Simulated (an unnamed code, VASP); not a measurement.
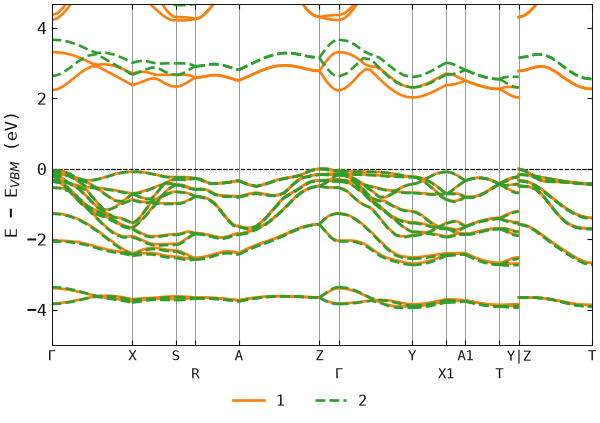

Band structures of HgI₂, space group Cmc2_1 (No. 36), 6 atoms in the primitive cell (a = 4.40 Å, b = 4.40 Å, c = 13.94 Å, α = 90.00°, β = 90.00°, γ = 114.85°), by two methods on the same cell. Each is counted from its own valence-band top.

Q: Which curve is which? The methods: PBE (unnamed code), r2SCAN (VASP).

A: 1 is PBE (unnamed code); 2 is r2SCAN (VASP). PBE (unnamed code) gives a gap of 2.02 eV along the path and r2SCAN (VASP) gives a gap of 2.31 eV along the path.

Settings. PBE (unnamed code): unnamed-code PAW, no spin polarisation, no spin-orbit coupling, 7×7×2 k mesh, 420 eV cutoff, Fermi-Dirac smearing of 0.05 eV (unnamed code). r2SCAN (VASP): VASP PAW PBE potentials, release 64 (Hg, I), no spin polarisation, no spin-orbit coupling, 5×5×2 k mesh, 520 eV cutoff, Fermi-Dirac smearing of 0.05 eV (VASP 6.6.1).

In reduced coordinates of the cell that was run, X is (0.352, 0.352, 0), S is (0, 0.5, 0), R is (0, 0.5, 0.5), A is (0.352, 0.352, 0.5), Z is (0, 0, 0.5), Y is (−0.5, 0.5, 0), X1 is (−0.352, 0.648, 0), A1 is (−0.352, 0.648, 0.5) and T is (−0.5, 0.5, 0.5). The two runs differ in program as well. Spin-orbit coupling is left out, which matters for Hg and I. LDA, GGA and most meta-GGA functionals understate gaps. The usual form of HgI2 is red tetragonal. r2SCAN (VASP): the PAW data sets were made with another functional.

How long it took:

|  | unnamed code | VASP |
| --- | --- | --- |
| wall time | 121 s | not given |
| run on | 2 threads | 1 core |
| processor | Intel Xeon at 2.5 GHz (Skylake/Cascade Lake) | Intel Xeon Platinum 8488C (Sapphire Rapids) |
| launch command | `dft run input.yaml --threads 2 --pin off --max-ram 5632MiB --backend cpu --events-out ev --progress --plain --runs-dir out` | `mpirun -np 1 vasp_std > vasp.out` |

Each time is that of a single run on a shared host, so it is rough. A run may also have computed things that aren't shown. The unnamed code was a development build.
